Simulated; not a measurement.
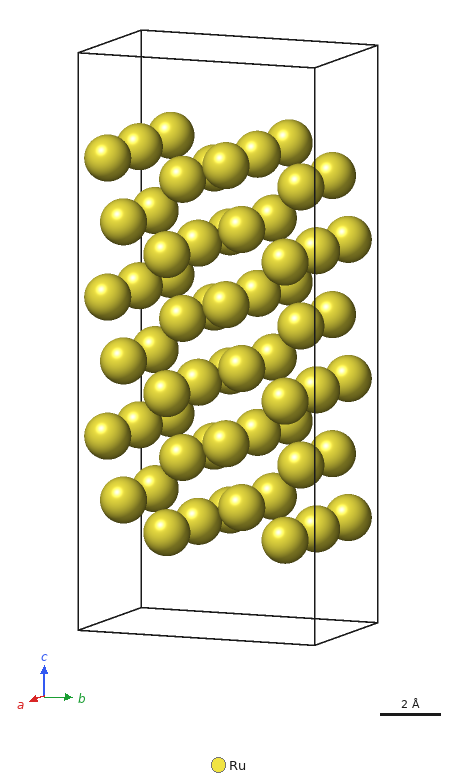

Fig. 1: The input geometry (spheres-only view of the 2 × 2 repeat of the cell, with the vacuum cut short, seen slightly off an axis).

Ru: single-point calculation (part 1 of 2)

System: Ru (slab, 12 atoms in the cell).
Method: DFT PBE, scalar-relativistic, plane waves, PAW, no spin polarisation.

The structure derives from an entry of the Crystallography Open Database. Figures and captions count atoms from 1; the log counts them from 0 in places.

**Log**
```
Engine: dft, x86_64-unknown-linux-gnu
Pseudopotentials: kind: paw
Pseudopotential: Ru, paw, valence charge 16, recommended cutoff 420 eV (normal), Ru.paw
Functional definition: PBE
  parameter kappa = 0.804
  parameter beta = 0.06672455060314922
  exchange = pbe_x(kappa = kappa, mu = beta*pi^2/3)
  correlation = pbe_c(beta = beta)
Crystal: 12 atoms, lattice volume = 322.141 Å³
Basis set: ecut = 420 eV, 6359 PW (Γ), exchange–correlation on 40×60×384 points (8 copies of the dense FFT grid, shifted against one another)
Bands: 116, of which v1, the nominal top of the filled ones, is band 96 counted from 1 (95 counted from 0)
Symmetry: 4 space group operations
k-points: 35 of 104
Non-local potential: Ru, projectors of the file, l = 0: 3, l = 1: 2, l = 2: 2, l = 3: 1
PAW form: soft (Blöchl's): semilocal exchange-correlation on the pseudo side does not see the compensation charge
PAW one-centre angular grid: Ru, 590 points (default); XC on 64 Gauss nodes
Initial density: superposition of atomic densities (neutral atoms: chi_scale 0, normalization atom), corrected by the library's trained network
Initial wavefunctions: pseudopotential atomic-orbital guess
Functional: x = pbe(κ = 0.804, μ = 0.2195149727645171), c = pbe(β = 0.06672455060314922)
SCF iter   1: F=—  HF=-70539.858271 eV  |F-HF|=—  |Δ(HF+E_count)|=         —  Δρ=1.00e-2  dr2=1.23e0  ethr=1.77e-3  p=0.000 e·Å  D=4.05e-13 V/Å  ΔV_dip=-0.00 eV  dr2_dipole=1.45e-7  V_vac-E_F(+/−)=4.55/4.55 eV  ⟨swp⟩=6.9  Hψ=16306  notcnv=0
efield: sawtooth ramp at fractional position 0.9500 (placed from the atoms, in the widest stretch of the axis that holds none; the zero of the levels goes with the place), width 0.1000; the density the first Hamiltonian is built on has a dipole p = 0.000 e·Å; the dipole correction subtracts the counter field D = 4.05e-13 V/Å, which shifts the + side's vacuum level by -0.00 eV against the − side's; the planar-averaged density in the ramp window peaks in size at 8.0e-5 e/Å³
preconditioner: auto → LDOS  [metal: Δε(μ)=0.004 eV  Ē_g=4.561 eV  σ=0.100 eV  W_gap=0.03  n_scr=72 (ndim 8)  ℏωp=20.3 eV  f_vac=0.440  D(μ)=15.28/eV (n_scr^D=138)  β→1.0]
SCF iter   2: F=—  HF=-70539.865376 eV  |F-HF|=—  |Δ(HF+E_count)|=   7.11e-3  Δρ=4.81e-3  dr2=2.26e-1  ethr=6.43e-4  p=-0.000 e·Å  D=-8.08e-6 V/Å  ΔV_dip=0.00 eV  dr2_dipole=7.42e-8  V_vac-E_F(+/−)=4.73/4.73 eV  ⟨swp⟩=1.3  Hψ=4764  notcnv=0  defer=66
SCF iter   3: F=—  HF=-70539.854550 eV  |F-HF|=—  |Δ(HF+E_count)|=   1.08e-2  Δρ=1.20e-3  dr2=3.46e-3  ethr=1.18e-4  p=-0.000 e·Å  D=-8.68e-7 V/Å  ΔV_dip=0.00 eV  dr2_dipole=1.27e-8  V_vac-E_F(+/−)=4.75/4.75 eV  ⟨swp⟩=2.1  Hψ=4954  notcnv=0  defer=66
SCF iter   4: F=—  HF=-70539.854764 eV  |F-HF|=—  |Δ(HF+E_count)|=   2.15e-4  Δρ=3.26e-4  dr2=1.05e-3  ethr=1.80e-6  p=-0.000 e·Å  D=-1.80e-6 V/Å  ΔV_dip=0.00 eV  dr2_dipole=1.98e-9  V_vac-E_F(+/−)=4.76/4.76 eV  ⟨swp⟩=2.8  Hψ=7042  notcnv=0  defer=66
SCF iter   5: F=—  HF=-70539.854811 eV  |F-HF|=—  |Δ(HF+E_count)|=   4.64e-5  Δρ=1.71e-4  dr2=2.90e-4  ethr=5.45e-7  p=-0.000 e·Å  D=-1.11e-6 V/Å  ΔV_dip=0.00 eV  dr2_dipole=1.48e-9  V_vac-E_F(+/−)=4.77/4.77 eV  ⟨swp⟩=2.0  Hψ=5304  notcnv=0  defer=66
SCF iter   6: F=—  HF=-70539.854810 eV  |F-HF|=—  |Δ(HF+E_count)|=   1.22e-6  Δρ=4.53e-5  dr2=1.87e-5  ethr=1.51e-7  p=-0.000 e·Å  D=-6.35e-7 V/Å  ΔV_dip=0.00 eV  dr2_dipole=5.44e-10  V_vac-E_F(+/−)=4.78/4.78 eV  ⟨swp⟩=2.3  Hψ=5523  notcnv=0  defer=66
SCF iter   7: F=—  HF=-70539.854688 eV  |F-HF|=—  |Δ(HF+E_count)|=   1.22e-4  Δρ=1.66e-5  dr2=1.21e-6  ethr=9.75e-9  p=-0.000 e·Å  D=-3.84e-7 V/Å  ΔV_dip=0.00 eV  dr2_dipole=2.75e-10  V_vac-E_F(+/−)=4.78/4.78 eV  ⟨swp⟩=2.7  Hψ=6339  notcnv=0  defer=32
SCF iter   8: F=—  HF=-70539.854691 eV  |F-HF|=—  |Δ(HF+E_count)|=   3.06e-6  Δρ=5.48e-6  dr2=1.74e-7  ethr=6.29e-10  p=-0.000 e·Å  D=-1.49e-7 V/Å  ΔV_dip=0.00 eV  dr2_dipole=2.53e-12  V_vac-E_F(+/−)=4.78/4.78 eV  ⟨swp⟩=2.7  Hψ=6094  notcnv=0  defer=31
SCF iter   9: F=-70539.854691 eV  HF=-70539.854691 eV  |F-HF|=8.93e-8  |Δ(HF+E_count)|=   3.83e-8  Δρ=2.08e-6  dr2=4.74e-8  ethr=5.21e-11  p=-0.000 e·Å  D=-6.55e-8 V/Å  ΔV_dip=0.00 eV  dr2_dipole=1.39e-12  V_vac-E_F(+/−)=4.78/4.78 eV  ⟨swp⟩=17.9  Hψ=34407  notcnv=0
SCF 1 converged in 9 iterations: F = -70539.854691 eV  dr2 = 4.74e-8
  greatest PAW one-centre occupation: 0.998 electrons in one spin orbital (limit 2), on the Ru atom at site 11 (counted from 0), in its partial waves of l = 0
```

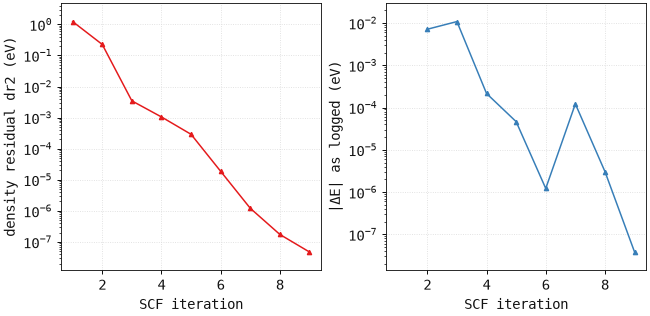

Fig. 2: Convergence of the self-consistent field: density residual dr2 and size of the energy change against the SCF iteration. The residual falls at every step.

```
WARN: The output density's exchange-correlation potential varies sharply where the density is thin. Do not read a vacuum level from v_tot or v_xc, or from such a field of the output density. On a cell that repeats whose density bears no net charge and no dipole along the vacuum's axis use v_es (v_loc + v_h of the components); under efield.dipole_correction with no amplitude use v_es + v_field, which holds any external_charges[].barrier, or the levels of the report's work_function block, which leave it out; under a non-zero efield.amplitude the vacuum is tilted and has no level; on a cell that repeats and bears such a dipole with no correction it is tilted too, and efield.dipole_correction with no amplitude gives each side of its ramp a level where efield: is served; in a cell that repeats whose density bears a net charge (total_charge, or a fill off its count) it is curved and has none; of a slab under crystal.periodic whose density bears no net charge use v_es, which has a level on each side, short of where the two are joined; of another it falls or rises all the way out and has none; of a slab beside external_charges read slab_vacuum_level instead, which it has where they leave it neutral. The grid or the basis barely resolves most such structure, and the values can differ between equally converged runs; as a rule a tighter scf.convergence.dr2_threshold does not remove it. Where the density itself ripples (under the LDA too) a higher basis.ecutwfc lessens it. The files hold the spikes' plane waves up to the density's cutoff. Files: v_tot_of_output_density and the like, and their columns of v_z.tsv (output.write_potential); v_xc_of_output_density and the like, and their columns of v_comp_z.tsv (output.write_potential_components). Measured: with its Gaussian average of σ = 0.25 Å subtracted twice, the exchange-correlation potential is over 0.1 eV at 86 of the grid points where the equally averaged density (valence and model cores) is under 1e-3 e/Å³, and 0.311 eV at the most among them, at an averaged density of 2.5e-8 e/Å³. The input density's (outcome.potential() and, of a run that writes arrays, v_tot and v_xc) is over 0.1 eV, so measured, at 626 points of its own thin density, 0.313 eV at the most. See output.write_potential in the manual, Limitations
SCF converged after 9 iterations
Free energy (F): -70539.854691 eV
Harris-Foulkes:  -70539.854691 eV  (|F-HF|=8.93e-8)
Internal energy: -70539.778718 eV  (E = F + TS)
E sigma→0 (E₀):  -70539.816704 eV
Entropy (-TS):   -0.075973 eV (-6.331 meV/atom)
Fermi energy:    9.602033 eV
Dipole field:    D = 0.000001 V/Å  (p = 0.000002 e·Å, saw-weighted, corrected)
Work function:   Φ+ = 4.7847 eV   Φ− = 4.7848 eV
Levels:          The Fermi level and band energies are counted from a zero that moves with the ramp; work functions are not
--- Per-component energies (eV) ---
  E_band       = -3288.865204
  E_kinetic    = 6158.338290
  E_local      = -330221.033815  (includes V_loc(G=0)·N_el)
  E_nonlocal   = 4120.396082
  E_hartree    = 161087.433245
  E_xc         = -2278.618129
  E_vxc        = -2859.697237  (∫ρ·V_xc dr)
  E_paw        = -41529.804623  (= ΣΔE_a)
  E_vpaw       = -2661.838439  (= ΣTr[D̂ρ^β])
  E_aug_tail   = -0.002270  (compensation charges beyond the density's cutoff)
  E_efield     = 0.000000  (sawtooth field / dipole correction)
  E_vefield    = 0.000000  (∫n·V_field dr)
  E_ewald      = 132123.512502
  E_smearing   = -0.075973  (= −TS)
  E_closure    = -0.000000  (closes the sum)
  Σ components = -70539.854691   (vs F -70539.854691, Δ=0.00e0)
--- Forces (eV/Å), atoms counted from 1 ---
  atom   1  Ru     0.00000000     0.00000000     0.83773450
  atom   2  Ru     0.00000000     0.00000000    -0.15299214
  atom   3  Ru     0.00000000     0.00000000    -0.43121015
  atom   4  Ru     0.00000000     0.00000000    -0.25037446
  atom   5  Ru     0.00000000     0.00000000    -0.02385678
  atom   6  Ru     0.00000000     0.00000000    -0.10265679
  atom   7  Ru     0.00000000     0.00000000     0.10265660
  atom   8  Ru     0.00000000     0.00000000     0.02385663
  atom   9  Ru     0.00000000     0.00000000     0.25037438
  atom  10  Ru     0.00000000     0.00000000     0.43121054
  atom  11  Ru     0.00000000     0.00000000     0.15299245
  atom  12  Ru     0.00000000     0.00000000    -0.83773444
  max |Σ_I F_I| component: 3.24e-7 eV/Å
--- Stress (GPa, compression-positive) ---
       -3.121570       0.000000       0.000000
        0.000000      -3.727081       0.000000
        0.000000       0.000000      -1.814415
  P = ⅓ Tr σ = -2.8877 GPa (-28.877 kbar)
--- Band table (eV; the first three rows and the last of 35) ---
  k-point 0: bands = ["-63.5764", "-63.5664", "-63.4889", "-63.4320", "-63.4128", "-63.4023", "-63.3363", "-63.3246", "-63.2873", "-63.2872", "-63.0033", "-63.0033", "-34.0193", "-33.9685", "-33.8353", "-33.7992", "-33.6943", "-33.6834", "-33.6147", "-33.5723", "-33.5475", "-33.5204", "-33.4196", "-33.3868", "-33.3650", "-33.3453", "-33.2512", "-33.1989", "-33.1950", "-33.1775", "-33.1636", "-33.1166", "-33.1096", "-33.1038", "-33.0935", "-33.0292", "-33.0286", "-33.0285", "-33.0254", "-33.0194", "-32.9779", "-32.9482", "-32.9356", "-32.9268", "-32.7880", "-32.7879", "-32.6875", "-32.6875", "1.8590", "2.4627", "3.3093", "3.6030", "3.6069", "3.8295", "4.0335", "4.1183", "4.2486", "4.2894", "4.3167", "4.5737", "4.6421", "4.8159", "5.6500", "6.2096", "6.2993", "6.6428", "6.6901", "6.7656", "6.7910", "6.8488", "7.1539", "7.1799", "7.2152", "7.3229", "7.3537", "7.3889", "7.5768", "7.5781", "7.6138", "7.6171", "7.6804", "7.6958", "7.7176", "7.7874", "7.8437", "7.9276", "8.0011", "8.0708", "8.0858", "8.0952", "8.1129", "8.2504", "8.3639", "8.4100", "8.4889", "8.5601", "8.7311", "8.9690", "9.0149", "9.5224", "9.7474", "9.8115", "9.8763", "10.3866", "10.4090", "10.7747", "10.8169", "10.9490", "11.0170", "11.1019", "11.1734", "11.3544", "11.4462", "11.4534", "11.5848", "12.4448"]
```

Time and hardware: the PBE single point behind this (12 atoms in its input) took 63 s (wall time) on 2 threads of Intel Xeon Platinum 8375C (Ice Lake), with a peak memory of 1.3 GiB. Launch command: `dft run input.yaml --threads 2 --pin off --max-ram 5120MiB --backend cpu --events-out ev --progress --plain --runs-dir out`. The host was shared, and the program was a development build.
